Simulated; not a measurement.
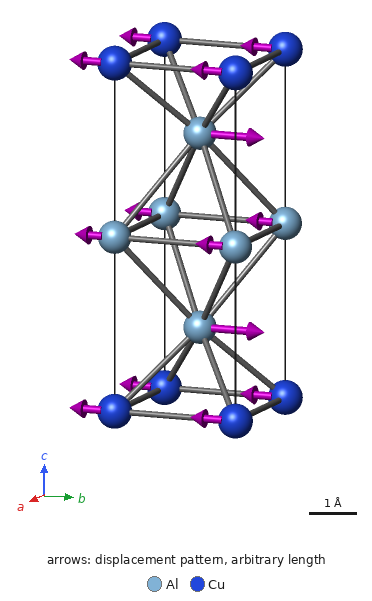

One vibrational mode of a crystal of Al3Cu at the zone centre. The purple arrows are the displacements of the atoms (eigenvector over the root of the mass), of arbitrary overall length and sign. A ball-and-stick model of the cell of the calculation, seen slightly off an axis.

These are results of DFT PBEsol, scalar-relativistic, plane waves, PAW, not measurements. (plane-wave cutoff 420 eV; k-point mesh 16 × 16 × 6; occupations fermi dirac; smearing width 0.15 eV; no spin polarisation)

The frequencies depend somewhat on the k-mesh and the smearing.

**Describe the mode and give its frequency.**

This is the E_u mode (doubly degenerate; one member of the set is drawn) at 6.18 THz, optical level 4 of 6, counted from below, infrared-active by symmetry. The Al (2h) sublattice moves against the Cu and Al (1b) sublattices, along b; the kinetic energy is shared as Al 72 %, Cu 28 %. In this calculation the crystal has no gap, so free carriers would screen its infrared response.

A run of the PBEsol phonon calculation behind this took 2.4 min of wall time on one thread of Intel Xeon Platinum 8488C (Sapphire Rapids), with a peak memory of 1.4 GiB. The host was shared, and the program was a development build.
